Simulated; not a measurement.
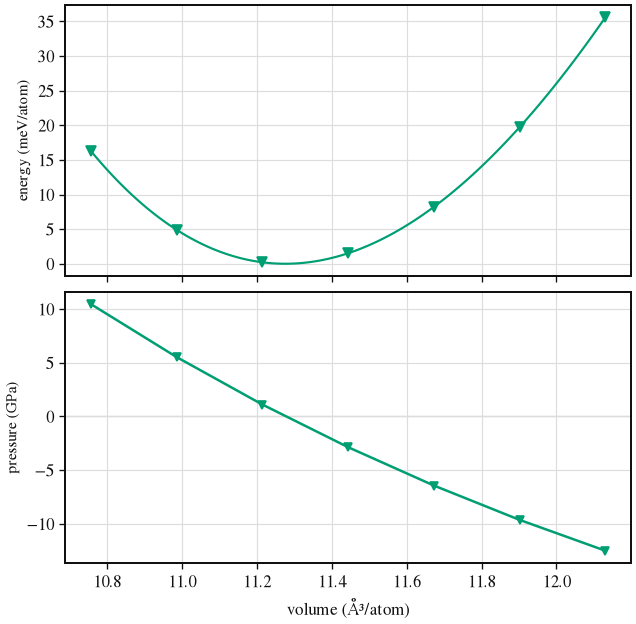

How it was computed, with an electronic-structure code: plane-wave DFT, no spin polarisation; energies at scaled volumes of the given cell, shape and fractions fixed, counted from the fit's minimum, third-order Birch-Murnaghan fit. Level: r2SCAN with D3(BJ).

k mesh 10×10×10; occupations Fermi–Dirac; smearing width 0.05 eV; potentials built-in PAW; wave cutoff 500 eV; density cutoff 2000 eV.

The given structure:
```yaml
crystal:
  lattice:
    - [0.00000, 2.25350, 2.25350]
    - [2.25350, 0.00000, 2.25350]
    - [2.25350, 2.25350, 0.00000]
  atoms:
    - { symbol: Ga, position: [0.00000, 0.00000, 0.00000] }
    - { symbol: N, position: [0.25000, 0.25000, 0.25000] }
```

**Figure.** Energy and pressure against volume for GaN, space group F-43m (No. 216).

A third-order Birch–Murnaghan fit gives V0 = 11.28 Å³/atom, B0 = 201 GPa and B′ = 4.3. The energy is 16.23 meV/atom at volume 10.76 Å³/atom and 35.60 meV/atom at 12.13 Å³/atom; the lowest computed point is at volume 11.21 Å³/atom (0.21 meV/atom). The pressure falls from 10.45 GPa at volume 10.76 Å³/atom to −12.51 GPa at 12.13 Å³/atom, and changes sign near 11.28 Å³/atom.

The r2SCAN+D3(BJ) equation of state behind this (2 atoms in its input) took 12 s of wall time on 2 threads of Arm Neoverse V2. The host was shared with other jobs. The program was a development build.
